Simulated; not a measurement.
System: VCl₂O, space group Immm (No. 71).

Starting cell:
```xyz
4
Lattice="-1.7589 1.8211 6.5445 1.7589 -1.8211 6.5445 1.7589 1.8211 -6.5445" Properties=species:S:1:pos:R:3 pbc="T T T"
V     0.0000    1.8211    0.0000
Cl    0.0000    0.0000    8.2092
Cl    0.0000    0.0000    4.8799
O     0.0000    0.0000    0.0000
```

How it was computed, with an electronic-structure code: fixed-spin-moment curve at fixed atoms: the total collinear moment of the cell is held, energies count from the lowest point of the curve, pressure is positive in compression; plane-wave DFT of a periodic cell. Level: PBE, collinear spin.

```json
{"setting": "cell charge", "value": "0 e"}
{"setting": "exact exchange fraction", "value": "0"}
{"setting": "potentials", "value": "PAW default"}
{"setting": "wave cutoff", "value": "420 eV"}
{"setting": "k mesh", "value": "16x16x16"}
{"setting": "k shift", "value": "none"}
{"setting": "occupation rule", "value": "Gaussian"}
{"setting": "occupation width", "value": "0.1 eV"}
```

Describe the result: the energy above the lowest, pressure and largest site moment against held cell moment. The held cell moment takes the values 0.00, 0.38, 0.75, 1.12, 1.50, 1.88, 2.25 μB.

The energy above the lowest is 43 meV/atom at held cell moment 0.00 μB and 277 meV/atom at 2.25 μB; the lowest computed point is at held cell moment 1.12 μB (0 meV/atom), in a single well. The pressure rises from −3.481 GPa at held cell moment 0.00 μB to 1.137 GPa at 2.25 μB, and changes sign near 1.87 μB. The largest site moment rises from 0.000 μB at held cell moment 0.00 μB to 1.150 μB at 2.25 μB.

```csv
held cell moment (μB),energy above the lowest (meV/atom),pressure (GPa),largest site moment (μB)
0.00,43,-3.481,0.000
0.38,31,-2.725,0.271
0.75,1,-2.399,0.577
1.12,0,-1.872,0.833
1.50,76,-1.000,0.943
1.88,171,0.020,1.048
2.25,277,1.137,1.150
```

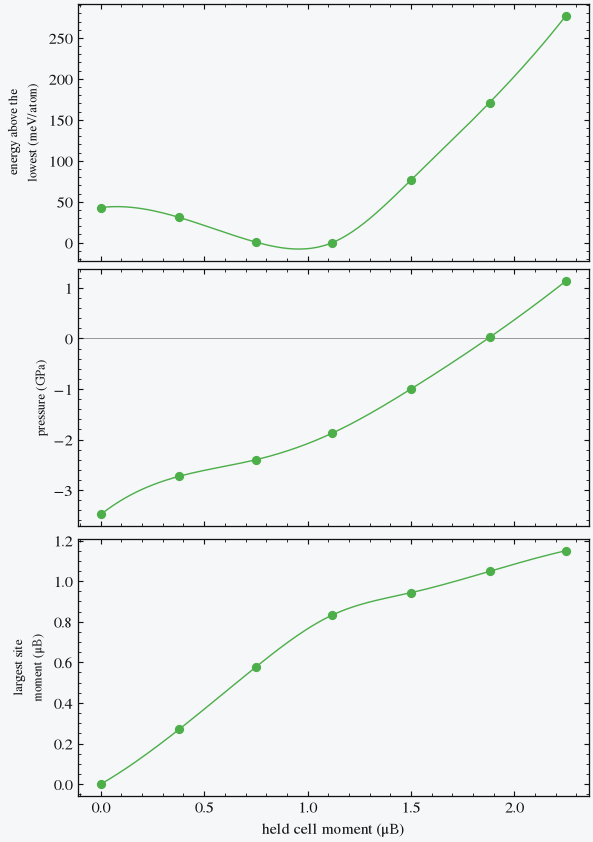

Caveats: one run started without moments.

Timing: 7 timed runs behind this (PBE single point; inputs of 4 atoms) took 2.3 to 5.4 min of wall time each (median 4.6 min), on one thread of Arm Neoverse N1. Launch command: `dft run input.yaml --threads 1 --pin off --max-ram 2560MiB --backend cpu --events-out ev --progress --plain --runs-dir out`. The hosts were shared with other jobs. The program was a development build.
